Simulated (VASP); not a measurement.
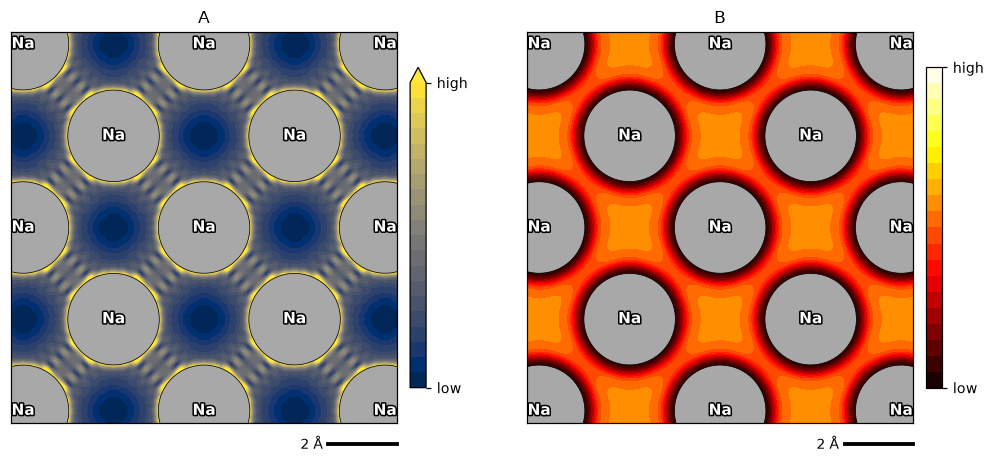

Na: 2 fields on the (110) plane of the conventional cell, with unlabelled colour scales. Grey discs cover the atomic cores.

Space group I4/mmm; a cell that goes back to a database of computed crystals (as listed there, or changed since), not necessarily the ambient phase.

Level of theory: Kohn-Sham DFT of a periodic cell, r2SCAN, VASP PAW PBE potentials, recommended (VASP).

Question: The panels show electron localisation function and valence pseudo-density in some order. Assign them.

Answer: Panel A: valence pseudo-density. Panel B: electron localisation function. From the grid: Na–Na (3.75 Å): ρ at the midpoint is about 0.03 e/Å³; the ELF is about 0.50 at the midpoint.

The r2SCAN single point behind this took 29 s of wall time on one MPI rank of Intel Xeon Platinum 8488C (Sapphire Rapids). The command was `mpirun -np 1 vasp_std > vasp.out`. The host was shared with other jobs.
